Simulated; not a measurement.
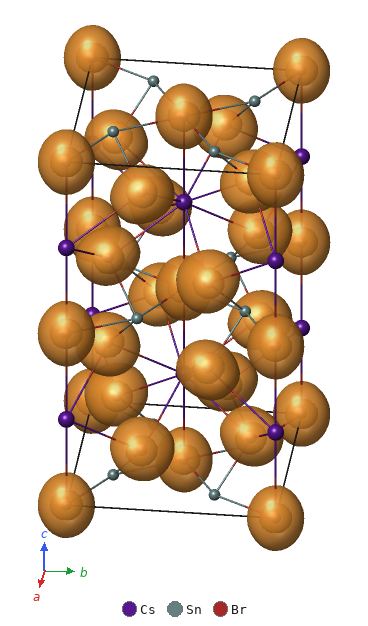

*CsSn2Br5. Isosurface of the electron localisation function at 0.75 (orange), seen at an oblique angle. Only the valence region is drawn (cores and ρ < 0.01 e/Å³ removed). Sticks mark near contacts.*

Space group I4/mcm.

These are results of an electronic-structure code, DFT PBE, scalar-relativistic, plane waves, PAW, not measurements.

Core electrons are frozen (PAW), and the valence fields are smoothed inside the atomic spheres.

### Describe the localisation domains.

The ELF exceeds this value in 20 regions wrapped around Br (the valence shell of each), counted in one cell of 32 atoms. Any copies at cell faces, edges or corners count once. Along the contacts the grid gives the following. Sn–Br (2.76 Å): the ELF is about 0.45 at the midpoint. Cs–Br (3.83 Å): the ELF is about 0.05 at the midpoint: a closed-shell, largely ionic contact.

### Does the calculation give a band gap?

It is gapped, with a Kohn–Sham gap of 2.5 eV at the computed k-points (the band edges may lie off the mesh, which would make the gap smaller).

Cost: the PBE single point behind this (16 atoms in its input) took 83 s on 8 threads of Intel Xeon Platinum 8259CL (Skylake/Cascade Lake), with a peak memory of 5.2 GiB. The host was shared with other jobs. The program was a development build.
